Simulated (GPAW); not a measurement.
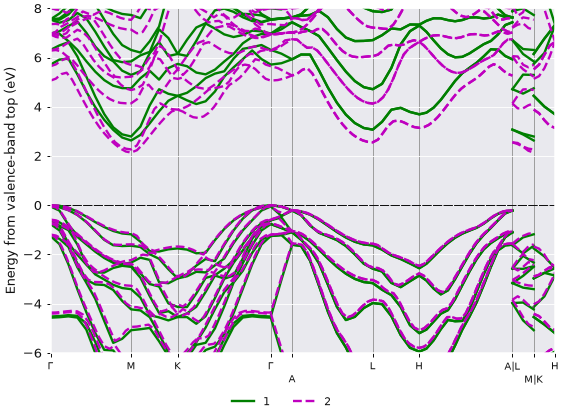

Band structures of SiC, space group P6_3mc (No. 186), 8 atoms in the cell (a = 3.076 Å, c = 10.071 Å (hexagonal axes)), by two methods on the same cell. Each is counted from its own valence-band top.

> Which curve is which? The methods: WC, r2SCAN.

1 is r2SCAN; 2 is WC. r2SCAN gives a gap of 2.63 eV along the path and WC gives a gap of 2.14 eV along the path.

Settings. r2SCAN: GPAW PAW data sets (gpaw-data 1.2.1), no spin polarisation, no spin-orbit coupling, 6×6×2 k mesh, 800 eV cutoff, Fermi-Dirac smearing of 0.05 eV (GPAW). WC: PAW data sets generated in the run's folder for this functional, no spin polarisation, no spin-orbit coupling, 6×6×2 k mesh, 800 eV cutoff, Fermi-Dirac smearing of 0.05 eV (GPAW 26.7.0).

Bands are joined in order of energy. The k mesh is coarse. LDA, GGA and most meta-GGA functionals understate gaps. The cell is a database's computed one. r2SCAN: the PAW data sets were made with another functional.

Wall time of the runs with 8 atoms in the input: WC band structure, 3.6 min on one thread of Intel Xeon Platinum 8375C (Ice Lake); r2SCAN band structure, 8.6 min on one thread of Arm Neoverse V1. This isn't a like-for-like benchmark. The hosts were shared with other jobs.
